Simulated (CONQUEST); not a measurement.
# Energy of SnS along an even scaling of the cell

System: SnS (4 atoms in the cell).
Method: Kohn-Sham DFT of a periodic cell, PBEsol, PseudoDojo NC PBEsol, no spin polarisation (CONQUEST 1.3).

The 7 runs differ only in the geometry, by an even scaling of the cell at fixed fractional positions. The structure derives from an entry of the Crystallography Open Database.

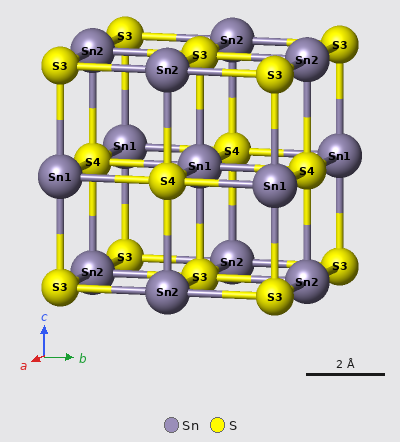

Figure 1. The structure of run 4 (ball-and-stick view of the cell 2 times as large as that of the calculation, set on its symmetry axes, seen slightly off an axis; atoms are numbered from 1 in the order of the input). An atom can appear more than once, as a periodic image.

## Input of run 4
```
IO.Title SnS
IO.Coordinates coords.dat
IO.FractionalAtomicCoords T
IO.Iprint 2
IO.Iprint_init 1
General.NumberOfSpecies 2
General.PseudopotentialType hamann
AtomMove.TypeOfRun static
AtomMove.FullStress T
Grid.PointsAlongX 40
Grid.PointsAlongY 40
Grid.PointsAlongZ 60
DM.SolutionMethod diagon
Diag.MPMesh T
Diag.GammaCentred T
Diag.MPMeshX 7
Diag.MPMeshY 7
Diag.MPMeshZ 5
Diag.kT 0.00183747
minE.SCTolerance 1e-6
SC.MaxIters 100
IO.AtomChargeOutput T
%block ChemicalSpeciesLabel
1 118.710 Sn
2 32.070 S
%endblock
```

Command:
```bash
OMP_NUM_THREADS=1 Conquest
```

Lattice vectors (Å) and fractional positions of run 4:
```
   4.101219    0.000000    0.000000
   0.000000    4.101219    0.000000
   0.000000    0.000000    5.800000
Sn  0.000000  0.000000  0.500000
Sn  0.500000  0.500000  0.000000
S   0.000000  0.000000  0.000000
S   0.500000  0.500000  0.500000
```

Run 6 has the same physical settings and fractional positions; its lattice vectors (Å) are:
```
   4.155189    0.000000    0.000000
   0.000000    4.155189    0.000000
   0.000000    0.000000    5.876325
```

## Results, with one run withheld

| run | volume per atom (Å³) | free energy per atom, from the lowest run given (meV) | pressure (GPa) | gap on the mesh (eV) |
| --- | --- | --- | --- | --- |
| 1 | 22.926 | 10.26 | 3.18 | 0.57 |
| 2 | 23.413 | 2.97 | 1.64 | 0.62 |
| 3 | 23.901 | 0.00 | 0.35 | 0.66 |
| 4 | 24.389 | 0.62 | −0.83 | 0.71 |
| 5 | 24.877 | 4.91 | −2.02 | 0.75 |
| 6 | 25.365 | ? | ? | ? |
| 7 | 25.852 | 23.12 | −3.82 | 0.78 |

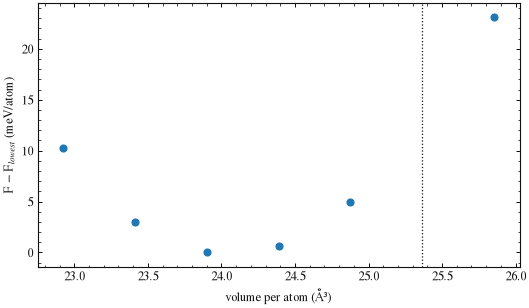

Figure 2. Free energy per atom of the runs given; the dotted line marks run 6.

What should run 6 give?

A cubic polynomial in V^(−2/3) (the Birch–Murnaghan form), fitted to the 6 runs given, misses them by at most 0.08 meV per atom. With x = V^(−2/3) − 0.11954 Å⁻², it reads F = −0.082164 − 689.8 x + 7.1559e+05 x² − 4.0611e+06 x³ (meV per atom). At run 6 it gives 12.50 meV per atom, and the run itself gives 12.71. The slope of the fit gives a pressure −dF/dV of −3.00 GPa there, and the run prints −3.01 GPa. The fit has its minimum at 24.049 Å³ per atom, where V d²F/dV² gives 60.5 GPa: the bulk modulus at this level, since symmetry fixes the shape and the positions. The gap on the mesh goes, without turning, from 0.57 eV in run 1 to 0.78 eV in run 7; run 6 has 0.76 eV. These are gaps of this functional on this mesh, which can miss the band edges; they aren't the measured gap.

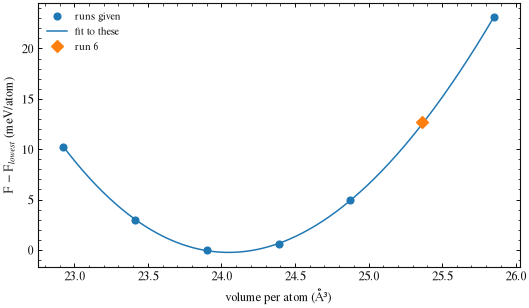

Figure 3. The fit and the withheld run.

## Some lines of the output (run 6)
```
[...]
          DFT Total Energy                 :      -179.317066479556644 Ha
          Free Energy (E-TS)               :      -179.322637555483823 Ha
          DFT Total Energy                 :      -179.322444021632890 Ha
          Free Energy (E-TS)               :      -179.322497811036101 Ha
          DFT Total Energy                 :      -179.322486267003455 Ha
          Free Energy (E-TS)               :      -179.322493593377970 Ha
          DFT Total Energy                 :      -179.322491279994779 Ha
          Free Energy (E-TS)               :      -179.322493435071294 Ha
          DFT Total Energy                 :      -179.322491732536861 Ha
          Free Energy (E-TS)               :      -179.322493240681752 Ha
          DFT Total Energy                 :      -179.322491639830560 Ha
      | Free Energy as E-TS      =      -179.322493240681752 Ha
      |* DFT total energy        =      -179.322491639830560 Ha
    force: Average pressure:     -3.00702905 GPa
```

Notes: With a small basis of atomic orbitals these values can differ much from converged plane-wave results.

Cost: 7 timed runs behind this (PBEsol equation of state) took 27 to 32 s of wall time each (median 30 s), on one thread of Intel Xeon 6975P-C (Granite Rapids). The hosts were shared, so the times are rough.
